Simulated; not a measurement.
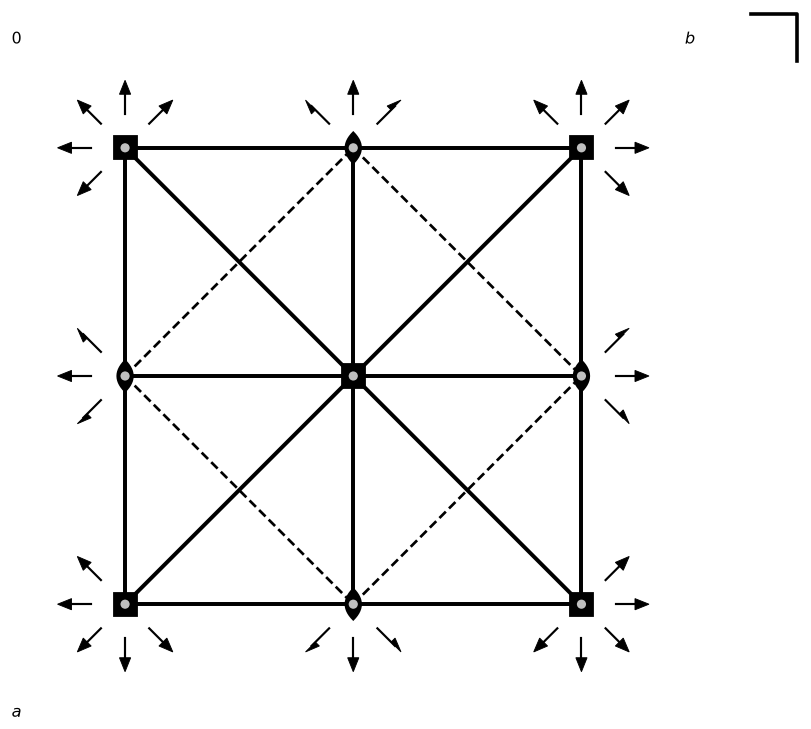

Symmetry elements of a space group, projected down c, computed from the operations of a computed or model structure of composition K2SrNb3O9.

Graphical symbols as in the International Tables (origin upper left, heights as fractions; handed screw axes are marked by their printed symbols).

**Identify the space group.**

No. 123, P4/mmm; primitive tetragonal, point group 4/mmm, 16 general positions a cell.

**List the elements shown.**

4 axes along c at (0, 0), (1/2, 1/2); 2 axes along c at (0, 1/2), (1/2, 0); inversion centres at (0, 0), (0, 1/2), (1/2, 0), (1/2, 1/2); mirror planes holding c and [1 1 0] or [−1 1 0]; in-plane glide planes holding c and [1 1 0] or [−1 1 0]; mirror planes normal to a, at x = 0, 1/2; mirror planes normal to b, at y = 0, 1/2; a mirror plane normal to c at height 0; 2 axes along [1 1 0] at height 0; 2 axes along [−1 1 0] at height 0; 2 axes along a at height 0; 2 axes along b at height 0; 2₁ axes along [1 1 0] at height 0; 2₁ axes along [−1 1 0] at height 0. Heights repeat every half period; positions are (a, b) fractions, modulo 1.

The PBE cell relaxation behind this (15 atoms in its input) took 3.2 min (wall time) on 2 threads of Intel Xeon 6975P-C (Granite Rapids), with a peak memory of 1 GiB. The host was shared, so the time is rough. The program was a development build.
